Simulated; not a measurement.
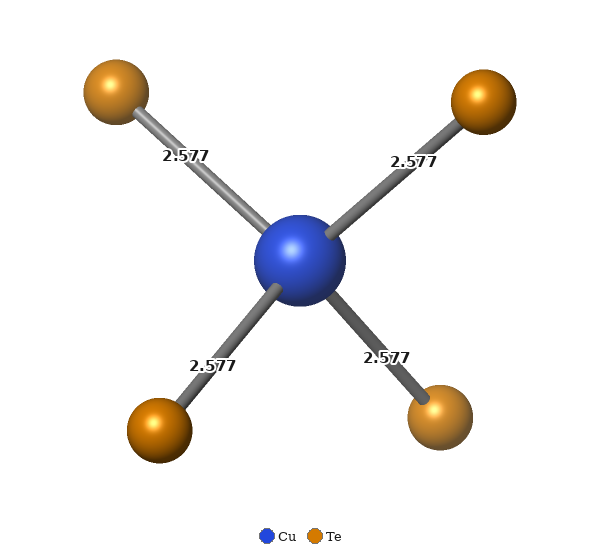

The surroundings of site Cu1 (at 0.000, 0.000, 0.000) in AlCuTe2 (I-42d, No. 122), with bond lengths in Å.

Source of the atomic positions: the input geometry of an electronic-structure calculation (not necessarily at equilibrium).

```
Te Cu Al
1.0
     5.97600    0.00000    0.00000
     0.00000    5.97600    0.00000
     0.00000    0.00000   11.80400
Te Cu Al
8 4 4
Cartesian
  1.4940 1.4940 1.4755
  4.4820 1.4940 4.4265
  4.4820 4.4820 1.4755
  1.4940 4.4820 4.4265
  4.4820 4.4820 7.3775
  1.4940 4.4820 10.3285
  1.4940 1.4940 7.3775
  4.4820 1.4940 10.3285
  0.0000 0.0000 0.0000
  0.0000 2.9880 2.9510
  2.9880 2.9880 5.9020
  2.9880 0.0000 8.8530
  2.9880 2.9880 0.0000
  2.9880 0.0000 2.9510
  0.0000 0.0000 5.9020
  0.0000 2.9880 8.8530
```

Bond valence s = exp((R0 − d)/b), R0 fitted to published crystal structures with b = 0.37 Å; R0 in Å: Cu+–Te 2.158.

Question: Calculate the bond-valence sum of Cu1 from the bonds drawn.

Answer: 4 × 0.322 = 1.29 v.u., against a formal valence of 1: overbonded (bonds short for this ion) by 0.29.

Further R0 (Å): Al3+–Te 2.509.

Question: And over the whole structure?

Answer:
```tsv
site	x, y, z	formal valence	bond-valence sum	difference
Te1	0.250, 0.250, 0.125	−2	2.32	0.32
Cu1	0.000, 0.000, 0.000	+1	1.30	0.30
Al1	0.500, 0.500, 0.000	+3	3.35	0.35
```

These sums include all anions within 5 Å. The global instability index (root mean square of the differences over all atoms) is 0.32 v.u.: above 0.2, which by the usual rule of thumb marks a strained structure, or a parameter that doesn't suit the bond. The cell was not relaxed for this table, and a volume that is off by a few per cent shifts all sums together.

Cost: the calculation behind this (8 atoms in its input) took 58 s (wall time) on 2 threads (processor not recorded). The program was a development build.
